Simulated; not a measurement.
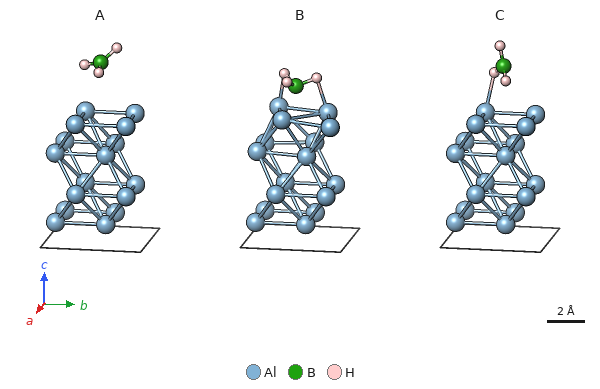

3 geometries from one constrained relaxation of a slab of composition Al16BH3 (cut from the Fm-3m phase), in shuffled order. A ball-and-stick model of the cell of the calculation, outlined in the plane, without the vacuum (origin shifted), seen slightly off an axis.

Case: 1 BH3 a cell, upright, over an Al atom of a lower plane. The slab is the (1 0 0) face of Al with BH3 on it. 8 atoms are held fixed.

All numbers below come from an electronic-structure code, DFT PBE+D3(BJ), scalar-relativistic, plane waves, PAW. Set-up: plane-wave cutoff 420 eV; k-point mesh 4 × 4 × 1; occupations gaussian; smearing width 0.1 eV; no spin polarisation; dipole correction; atoms relaxed in a fixed cell; force threshold 0.04 eV/Å; at most 100 steps.

> Put them in the order of the run, from the start to the converged end.

C, A, B. They are steps 0, 16, 33, at +1.613 eV per cell of the calculation, +1.125 eV per cell of the calculation relative to the last. Over 30 accepted moves (33 points after the start) the energy falls by 1.613 eV per cell of the calculation. The largest force component left free by the constraints goes from 1.1 to 0.029 eV/Å. The line search rejected the trial step at point 31 of the run, counted from 0. 2 steps only repeated the SCF at the same geometry. The forces were under the threshold at step 4 (counted from 0), but the run went on from there. The atom that moves furthest is an H atom (2.04 Å at 27° to the normal (−c side)). Largest moves by element: H 2.04 Å, B 1.18 Å, Al 0.68 Å. The cell doesn't change. Near-neighbour distances that change, for instance: Al–H 4.412 → 2.073 Å, Al–Al 3.983 → 2.954 Å, Al–Al 3.983 → 3.073 Å, Al–Al 2.864 → 3.547 Å. Bond angles that change, for instance: Al–Al–Al 180.0° → 151.1°, Al–Al–Al 180.0° → 151.7°, Al–Al–Al 90.0° → 62.2°.

Limits of the set-up: the periodic images lie only 5.6 Å apart, so the values are limited by the cell's size.

Cost: the PBE+D3(BJ) relaxation behind this (20 atoms in its input) took 11 min of wall time on 2 threads of Arm Neoverse V1, with a peak memory of 1.1 GiB. Command: `dft run input.yaml --threads 2 --pin off --max-ram 6144MiB --backend cpu --events-out ev --progress --plain --runs-dir out`. The host was shared with other jobs. The program was a development build.
